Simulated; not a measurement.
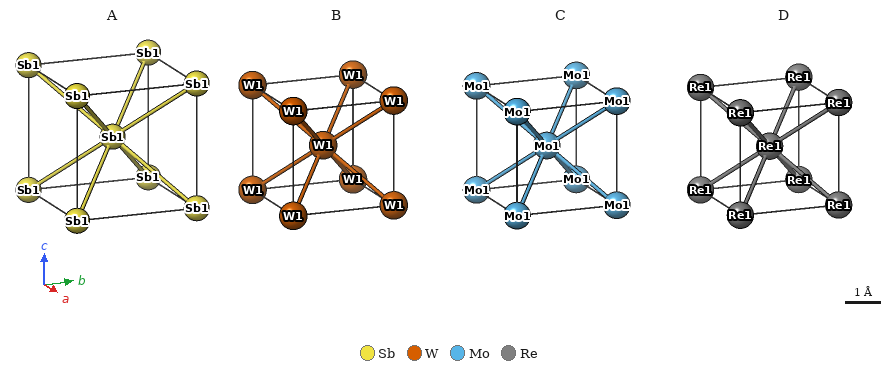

One structure type (space group Im-3m for the parent) with different elements on its sites, each relaxed in cell and atoms to zero pressure (within 0.1 GPa). Style: ball-and-stick. Shown: the conventional cell (2 times the calculation's cell), slightly off an axis. Lengths and directions refer to the drawn axes.

These are results of an electronic-structure code, DFT PBE, scalar-relativistic, plane waves, PAW, not measurements. (plane-wave cutoff 420 eV; occupations gaussian; smearing width 0.1 eV; no spin polarisation) The k-mesh is chosen for each cell (16×16×16, 18×18×18).

> Give the formulas, and rank the crystals by volume per atom, smallest first.

D = Re (15.1 Å³), C = Mo (15.8 Å³), B = W (16.1 Å³), A = Sb (27.2 Å³).

Timing: 4 of the runs behind this (PBE cell relaxation) took 4.4 to 6 s of wall time each, on one thread of Intel Xeon 6975P-C (Granite Rapids) or Intel Xeon Platinum 8488C (Sapphire Rapids). The hosts were shared, and the program was a development build.
